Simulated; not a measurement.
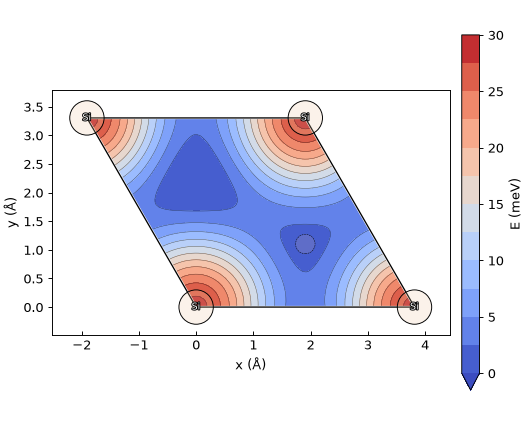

CO on a Si(001) slab cut from the P6_3/mmc phase, its upper half relaxed before the scan (32 atoms of substrate and one adsorbate in a 2 × 2 cell). CO (O end down) is moved over the surface cell at a fixed height above a rigid substrate; the origin of the map has the adsorbate above Si29; the height is held at 3.40 Å. Places are given modulo a cell vector. The map is drawn in real space over the plane of the surface. The grid has 6 × 6 points; 10 points were computed and 26 follow by symmetry. Places are given in fractions of the 1 × 1 surface cell. Energies: meV, counted from the lowest grid point. At a fixed height the lowest place need not be the adsorption site. This map comes from DFT PBE+D3(BJ), scalar-relativistic, plane waves, PAW. Settings: cutoff 420 eV, k-mesh 6×6×1, gaussian smearing 0.05 eV, no spin polarisation.

Drawn: filled contours, labelled circles for the atoms of the top layer and small ones for the second layer, the outline of one cell of the plane. Between grid points the surface is interpolated.

The lowest grid point is at a threefold hollow, (2/6, 4/6) of the cell vectors. There is a further well near a threefold hollow over a second-layer Si atom, (4/6, 2/6) of the cell vectors (1.6 meV above the lowest at that grid point). The highest grid point, the top site over a surface Si atom, (0/6, 0/6) of the cell vectors, lies 28.2 meV above the lowest. On the interpolated surface the easiest way out of the lowest well to the well at a threefold hollow over a second-layer Si atom, (4/6, 2/6) of the cell vectors passes a barrier of about 3.3 meV.

The scan is repeated with another setting: the height is held at 3.70 Å; all else is set up alike.

What does this change do to the map?

The lowest place stays at a threefold hollow, (2/6, 4/6) of the cell vectors. The span from the lowest to the highest grid point shrinks from 28.2 to 11.2 meV. The easiest pass out of the lowest well goes from about 3.3 to about 1.2 meV on the interpolated surfaces. Higher wells of the new map: a threefold hollow over a second-layer Si atom, (4/6, 2/6) of the cell vectors, 0.32 meV up (that grid point lay 1.6 meV up before).

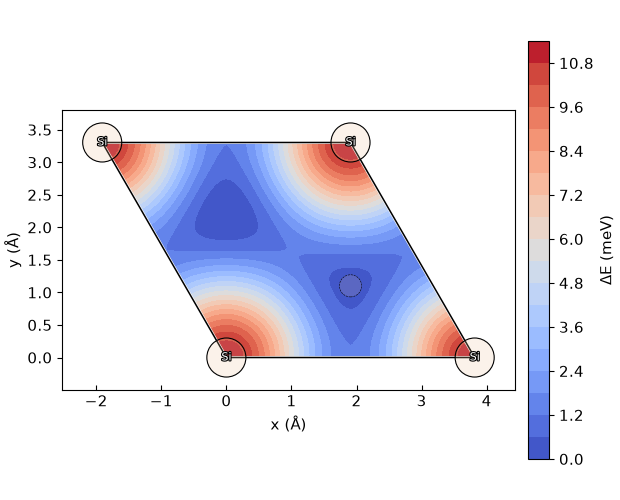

The map after the change, on a colour scale of its own. The picture shows filled contours, labelled circles for the atoms of the top layer and small ones for the second layer, the outline of one cell of the plane. Between grid points the surface is interpolated.

PAW datasets: the set soft_1.

Time and hardware: of two timed runs behind this (inputs of 34 atoms), the shorter took 28 min of wall time and the longer 29 min, on 2 threads of Arm Neoverse V2. Launch command: `dft run input.yaml --threads 2 --pin off --max-ram 6144MiB --backend cpu --events-out ev --progress --plain --runs-dir out`. The hosts were shared, so the times are rough. The program was a development build.
